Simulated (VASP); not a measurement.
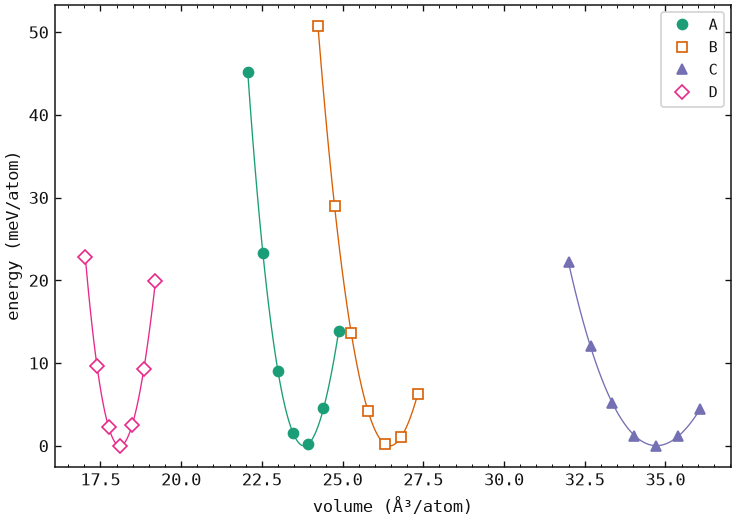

The picture above shows the energy against volume, with one curve for each compound, for MgI₂, Sc₂C, TaSe₂ and ZrSe₂ (all in space group P-3m1 (No. 164)). The labels are replaced by letters.

Method: plane-wave DFT, no spin polarisation; energies at scaled volumes of the given cell, shape and fractions fixed, counted from the fit's minimum, third-order Birch-Murnaghan fit (VASP 6.6.1). Level: PBE.

- occupations: Fermi–Dirac
- smearing width: 0.05 eV
- potentials: VASP PAW PBE potentials, recommended
- wave cutoff: 520 eV

Which letter stands for which compound?

A: TaSe2; B: ZrSe2; C: MgI2; D: Sc2C.

Keep in mind: the atomic fractions, and in a volume scan the shape, are frozen while scaling, which makes layered, chain and framework solids too stiff.

Run times: 32 timed runs behind this (inputs of 3 atoms) took 26 s to 5.7 min of wall time each (median 43 s), on one MPI rank of various AMD EPYC and Intel Xeon processors. The hosts were shared with other jobs, which can slow a run.
